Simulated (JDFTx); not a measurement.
**Geometry relaxation, with input and output: ScF3 (part 2 of 2)**

Continued. System: ScF3 (Pm-3m, 4 atoms in the cell). Method: Kohn-Sham DFT of a periodic cell, r2SCAN, SG15-PBE-1.2, no spin polarisation (JDFTx 1.7.0 (patched build)); cutoff 1360.57 eV, 3×3×3 k-mesh, fermi-dirac of 0.05 eV. The structure derives from an entry of the Crystallography Open Database.

Geometry of the input (Å; fractional positions):
```
4.0125  0.0000  0.0000
0.0000  4.0125  0.0000
0.0000  0.0000  4.0125
Sc 0.0000  0.0000  0.0000
F  0.0000  0.0000  0.5000
F  0.0000  0.5000  0.0000
F  0.5000  0.0000  0.0000
```

### Output, continued
```
-------- Electronic minimization -----------
Will mix electronic and kinetic density at each iteration.
	FillingsUpdate:  mu: +0.100000000  nElectrons: 32.000000
	FillingsUpdate:  mu: +0.100000000  nElectrons: 32.000000
SCF: Cycle:  0   F: -118.035365192672288   dF: -2.532e-05   |Residual|: 5.065e-02   |deigs|: 3.631e-06
	FillingsUpdate:  mu: +0.100000000  nElectrons: 32.000000
SCF: Cycle:  1   F: -118.035399001255087   dF: -3.381e-05   |Residual|: 1.193e-02   |deigs|: 1.043e-03
	FillingsUpdate:  mu: +0.100000000  nElectrons: 32.000000
SCF: Cycle:  2   F: -118.035402165899598   dF: -3.165e-06   |Residual|: 3.309e-03   |deigs|: 4.145e-04
	FillingsUpdate:  mu: +0.100000000  nElectrons: 32.000000
SCF: Cycle:  3   F: -118.035402546550813   dF: -3.807e-07   |Residual|: 1.481e-03   |deigs|: 1.392e-04
	FillingsUpdate:  mu: +0.100000000  nElectrons: 32.000000
SCF: Cycle:  4   F: -118.035402634815171   dF: -8.826e-08   |Residual|: 7.176e-04   |deigs|: 4.324e-05
	FillingsUpdate:  mu: +0.100000000  nElectrons: 32.000000
SCF: Cycle:  5   F: -118.035402666027565   dF: -3.121e-08   |Residual|: 1.521e-04   |deigs|: 2.042e-05
	FillingsUpdate:  mu: +0.100000000  nElectrons: 32.000000
SCF: Cycle:  6   F: -118.035402670514230   dF: -4.487e-09   |Residual|: 1.344e-04   |deigs|: 6.253e-06
	FillingsUpdate:  mu: +0.100000000  nElectrons: 32.000000
SCF: Cycle:  7   F: -118.035402671468972   dF: -9.547e-10   |Residual|: 8.120e-05   |deigs|: 3.055e-06
	FillingsUpdate:  mu: +0.100000000  nElectrons: 32.000000
SCF: Cycle:  8   F: -118.035402671820279   dF: -3.513e-10   |Residual|: 2.838e-05   |deigs|: 2.565e-06
SCF: Converged (|Delta E|<1.000000e-09 for 2 iters).

Setting wave functions to eigenvectors of Hamiltonian
# Lattice vectors:
R =
[      7.58992            0            0  ]
[            0      7.58992            0  ]
[            0            0      7.58992  ]
unit cell volume = 437.232

# Strain tensor in Cartesian coordinates:
[  0.000987906            0            0  ]
[            0  0.000987906            0  ]
[            0            0  0.000987906  ]

# Stress tensor in Cartesian coordinates [Eh/a0^3]:
[ -3.29104e-05            0            0  ]
[            0 -3.29104e-05            0  ]
[            0            0 -3.29104e-05  ]

# Ionic positions in cartesian coordinates:
ion Sc   0.000000000000000   0.000000000000000   0.000000000000000 1
ion F  -0.000000000000000   0.000000000000000   3.794961158346160 1
ion F  -0.000000000000000   3.794961158346160   0.000000000000000 1
ion F   3.794961158346160   0.000000000000000  -0.000000000000000 1

# Forces in Cartesian coordinates:
force Sc   0.000000000000000   0.000000000000000  -0.000000000000000 1
force F   0.000000000000000  -0.000000000000000  -0.000000000000000 1
force F  -0.000000000000000  -0.000000000000000  -0.000000000000000 1
force F  -0.000000000000000   0.000000000000000   0.000000000000000 1

# Energy components:
   Eewald =      -64.2943194234421043
       EH =       45.4778868663562790
     Eloc =     -129.1187793913533142
      Enl =      -13.7375778588371666
      Exc =      -20.0407456714719068
       KE =       63.6781328069279340
-------------------------------------
     Etot =     -118.0354026718202789

LatticeMinimize: Iter:   1  F: -118.035402671820279  |grad|_K:  3.287e-03  alpha:  3.000e+00  linmin: -1.000e+00

-------- Electronic minimization -----------
Will mix electronic and kinetic density at each iteration.
	FillingsUpdate:  mu: +0.100000000  nElectrons: 32.000000
	FillingsUpdate:  mu: +0.100000000  nElectrons: 32.000000
SCF: Cycle:  0   F: -118.034656060271288   dF: -5.514e-04   |Residual|: 2.359e-01   |deigs|: 6.218e-05
	FillingsUpdate:  mu: +0.100000000  nElectrons: 32.000000
SCF: Cycle:  1   F: -118.035415530691495   dF: -7.595e-04   |Residual|: 4.775e-02   |deigs|: 4.876e-03
	FillingsUpdate:  mu: +0.100000000  nElectrons: 32.000000
[... 7 further cycles ...]
SCF: Cycle:  9   F: -118.035470378489464   dF: -8.699e-10   |Residual|: 4.677e-05   |deigs|: 5.560e-06
	FillingsUpdate:  mu: +0.100000000  nElectrons: 32.000000
SCF: Cycle: 10   F: -118.035470378783103   dF: -2.936e-10   |Residual|: 4.158e-05   |deigs|: 9.219e-07
SCF: Converged (|Delta E|<1.000000e-09 for 2 iters).

Setting wave functions to eigenvectors of Hamiltonian
# Lattice vectors:
R =
[      7.61328            0            0  ]
[            0      7.61328            0  ]
[            0            0      7.61328  ]
unit cell volume = 441.281

# Strain tensor in Cartesian coordinates:
[   0.00406857            0            0  ]
[            0   0.00406857            0  ]
[            0            0   0.00406857  ]

# Stress tensor in Cartesian coordinates [Eh/a0^3]:
[ -1.15046e-06            0            0  ]
[            0 -1.15046e-06            0  ]
[            0            0 -1.15046e-06  ]

# Ionic positions in cartesian coordinates:
ion Sc   0.000000000000000   0.000000000000000   0.000000000000000 1
ion F  -0.000000000000000  -0.000000000000000   3.806640615210528 1
ion F   0.000000000000000   3.806640615210528   0.000000000000000 1
ion F   3.806640615210528   0.000000000000000   0.000000000000000 1

# Forces in Cartesian coordinates:
force Sc  -0.000000000000000   0.000000000000000   0.000000000000000 1
force F  -0.000000000000000  -0.000000000000000  -0.000000000000000 1
force F   0.000000000000000   0.000000000000000  -0.000000000000000 1
force F  -0.000000000000000   0.000000000000000  -0.000000000000000 1

# Energy components:
   Eewald =      -64.0970529078332163
       EH =       45.5814476132152322
     Eloc =     -129.4023124020364435
      Enl =      -13.7299717747723236
      Exc =      -20.0323884904031146
       KE =       63.6448075830467843
-------------------------------------
     Etot =     -118.0354703787831028

LatticeMinimize: Iter:   2  F: -118.035470378783103  |grad|_K:  1.160e-04  alpha:  1.000e+00  linmin: -1.000e+00

-------- Electronic minimization -----------
Will mix electronic and kinetic density at each iteration.
	FillingsUpdate:  mu: +0.100000000  nElectrons: 32.000000
	FillingsUpdate:  mu: +0.100000000  nElectrons: 32.000000
SCF: Cycle:  0   F: -118.035469278014304   dF: -5.607e-07   |Residual|: 8.314e-03   |deigs|: 7.706e-08
	FillingsUpdate:  mu: +0.100000000  nElectrons: 32.000000
SCF: Cycle:  1   F: -118.035470313955983   dF: -1.036e-06   |Residual|: 2.279e-03   |deigs|: 1.743e-04
	FillingsUpdate:  mu: +0.100000000  nElectrons: 32.000000
[... 3 further cycles ...]
SCF: Cycle:  5   F: -118.035470436197855   dF: -5.127e-10   |Residual|: 2.401e-05   |deigs|: 3.292e-06
	FillingsUpdate:  mu: +0.100000000  nElectrons: 32.000000
SCF: Cycle:  6   F: -118.035470436350678   dF: -1.528e-10   |Residual|: 4.515e-05   |deigs|: 1.851e-06
SCF: Converged (|Delta E|<1.000000e-09 for 2 iters).

Setting wave functions to eigenvectors of Hamiltonian
# Lattice vectors:
R =
[      7.61411            0            0  ]
[            0      7.61411            0  ]
[            0            0      7.61411  ]
unit cell volume = 441.425

# Strain tensor in Cartesian coordinates:
[   0.00417775            0            0  ]
[            0   0.00417775            0  ]
[            0            0   0.00417775  ]

# Stress tensor in Cartesian coordinates [Eh/a0^3]:
[  2.29863e-08            0            0  ]
[            0  2.29863e-08            0  ]
[            0            0  2.29863e-08  ]

# Ionic positions in cartesian coordinates:
ion Sc   0.000000000000000   0.000000000000000   0.000000000000000 1
ion F  -0.000000000000000  -0.000000000000000   3.807054539929525 1
ion F   0.000000000000000   3.807054539929525   0.000000000000000 1
ion F   3.807054539929525   0.000000000000000   0.000000000000000 1

# Forces in Cartesian coordinates:
force Sc   0.000000000000000  -0.000000000000000   0.000000000000000 1
force F   0.000000000000000  -0.000000000000000  -0.000000000000000 1
force F   0.000000000000000  -0.000000000000000  -0.000000000000000 1
force F   0.000000000000000  -0.000000000000000   0.000000000000000 1

# Energy components:
   Eewald =      -64.0900839100611108
       EH =       45.5851258769644758
     Eloc =     -129.4123628313996051
      Enl =      -13.7297110237929587
      Exc =      -20.0320986589784020
       KE =       63.6436601109169402
-------------------------------------
     Etot =     -118.0354704363506784

LatticeMinimize: Iter:   3  F: -118.035470436350678  |grad|_K:  2.318e-06  alpha:  1.000e+00  linmin:  1.000e+00

-------- Electronic minimization -----------
Will mix electronic and kinetic density at each iteration.
	FillingsUpdate:  mu: +0.100000000  nElectrons: 32.000000
	FillingsUpdate:  mu: +0.100000000  nElectrons: 32.000000
SCF: Cycle:  0   F: -118.035470436199518   dF: -4.124e-11   |Residual|: 1.475e-05   |deigs|: 6.940e-09
	FillingsUpdate:  mu: +0.100000000  nElectrons: 32.000000
SCF: Cycle:  1   F: -118.035470436626412   dF: -4.269e-10   |Residual|: 1.260e-04   |deigs|: 6.207e-07
SCF: Converged (|Delta E|<1.000000e-09 for 2 iters).

Setting wave functions to eigenvectors of Hamiltonian
# Lattice vectors:
R =
[      7.61409            0            0  ]
[            0      7.61409            0  ]
[            0            0      7.61409  ]
unit cell volume = 441.423

# Strain tensor in Cartesian coordinates:
[   0.00417571            0            0  ]
[            0   0.00417571            0  ]
[            0            0   0.00417571  ]

# Stress tensor in Cartesian coordinates [Eh/a0^3]:
[ -1.99552e-07            0            0  ]
[            0 -1.99552e-07            0  ]
[            0            0 -1.99552e-07  ]

# Ionic positions in cartesian coordinates:
ion Sc   0.000000000000000   0.000000000000000   0.000000000000000 1
ion F  -0.000000000000000  -0.000000000000000   3.807046817579840 1
ion F   0.000000000000000   3.807046817579840   0.000000000000000 1
ion F   3.807046817579840   0.000000000000000   0.000000000000000 1

# Forces in Cartesian coordinates:
force Sc  -0.000000000000000   0.000000000000000   0.000000000000000 1
force F  -0.000000000000000   0.000000000000000   0.000000000000000 1
force F   0.000000000000000  -0.000000000000000   0.000000000000000 1
force F  -0.000000000000000   0.000000000000000   0.000000000000000 1

# Energy components:
   Eewald =      -64.0902139126747414
       EH =       45.5849586373197013
     Eloc =     -129.4120026771853986
      Enl =      -13.7296793399014891
      Exc =      -20.0320829686166135
       KE =       63.6435498244321138
-------------------------------------
     Etot =     -118.0354704366264116

LatticeMinimize: Iter:   4  F: -118.035470436626412  |grad|_K:  2.012e-05  alpha:  1.000e+00  linmin:  1.000e+00
LatticeMinimize: Converged (|Delta F|<1.000000e-06 for 2 iters).

Dumping 'run.eigStats' ...
	eMin: -1.789602 at state 0 ( [ +0.000000 +0.000000 +0.000000 ] spin 0 )
	HOMO: -0.035373 at state 3 ( [ +0.333333 +0.333333 +0.333333 ] spin 0 )
	mu  : +0.100000
	LUMO: +0.235246 at state 0 ( [ +0.000000 +0.000000 +0.000000 ] spin 0 )
	eMax: +0.600707 at state 0 ( [ +0.000000 +0.000000 +0.000000 ] spin 0 )
	HOMO-LUMO gap: +0.270619
	Optical gap  : +0.285010 at state 0 ( [ +0.000000 +0.000000 +0.000000 ] spin 0 )
Done!
```

### Trajectory as extended XYZ (Å, eV, eV/Å), 5 frames, from step=0 to step=4
```
4
Lattice="4.0124 0.0000 0.0000 0.0000 4.0124 0.0000 0.0000 0.0000 4.0124" Properties=species:S:1:pos:R:3:forces:R:3 step=0 energy=-3211.90560
Sc    0.0000    0.0000    0.0000    0.0000   0.0000   0.0000
F     0.0000    0.0000    2.0062    0.0000   0.0000   0.0000
F     0.0000    2.0062    0.0000    0.0000   0.0000   0.0000
F     2.0062    0.0000    0.0000    0.0000   0.0000   0.0000
4
Lattice="4.0164 0.0000 0.0000 0.0000 4.0164 0.0000 0.0000 0.0000 4.0164" Properties=species:S:1:pos:R:3:forces:R:3 step=1 energy=-3211.90693
Sc    0.0000    0.0000    0.0000    0.0000   0.0000   0.0000
F     0.0000    0.0000    2.0082    0.0000   0.0000   0.0000
F     0.0000    2.0082    0.0000    0.0000   0.0000   0.0000
F     2.0082    0.0000    0.0000    0.0000   0.0000   0.0000
4
Lattice="4.0288 0.0000 0.0000 0.0000 4.0288 0.0000 0.0000 0.0000 4.0288" Properties=species:S:1:pos:R:3:forces:R:3 step=2 energy=-3211.90878
Sc    0.0000    0.0000    0.0000    0.0000   0.0000   0.0000
F     0.0000    0.0000    2.0144    0.0000   0.0000   0.0000
F     0.0000    2.0144    0.0000    0.0000   0.0000   0.0000
F     2.0144    0.0000    0.0000    0.0000   0.0000   0.0000
4
Lattice="4.0292 0.0000 0.0000 0.0000 4.0292 0.0000 0.0000 0.0000 4.0292" Properties=species:S:1:pos:R:3:forces:R:3 step=3 energy=-3211.90878
Sc    0.0000    0.0000    0.0000    0.0000   0.0000   0.0000
F     0.0000    0.0000    2.0146    0.0000   0.0000   0.0000
F     0.0000    2.0146    0.0000    0.0000   0.0000   0.0000
F     2.0146    0.0000    0.0000    0.0000   0.0000   0.0000
4
Lattice="4.0292 0.0000 0.0000 0.0000 4.0292 0.0000 0.0000 0.0000 4.0292" Properties=species:S:1:pos:R:3:forces:R:3 step=4 energy=-3211.90878
Sc    0.0000    0.0000    0.0000    0.0000   0.0000   0.0000
F     0.0000    0.0000    2.0146    0.0000   0.0000   0.0000
F     0.0000    2.0146    0.0000    0.0000   0.0000   0.0000
F     2.0146    0.0000    0.0000    0.0000   0.0000   0.0000
```

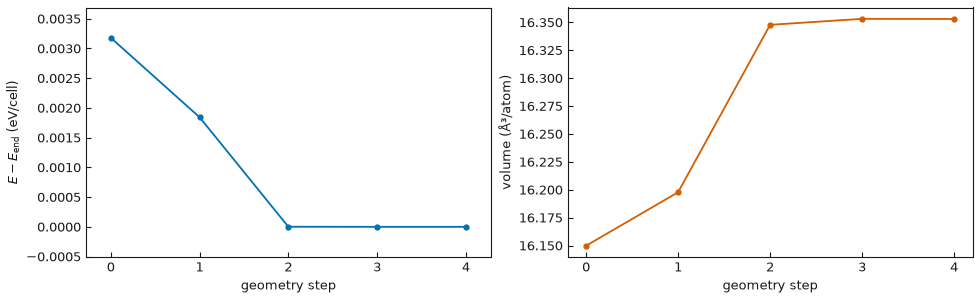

**Figure 1.** Progress of the relaxation, step by step (steps are counted from 0). No atom moves by more than 0.005 Å relative to the cell. The energy falls by 3.2 meV per cell of the calculation in 4 geometry steps. All forces vanish by symmetry, so only the cell relaxes.

The command was `jdftx -c 2 -i ScF3.in -o ScF3.out`.
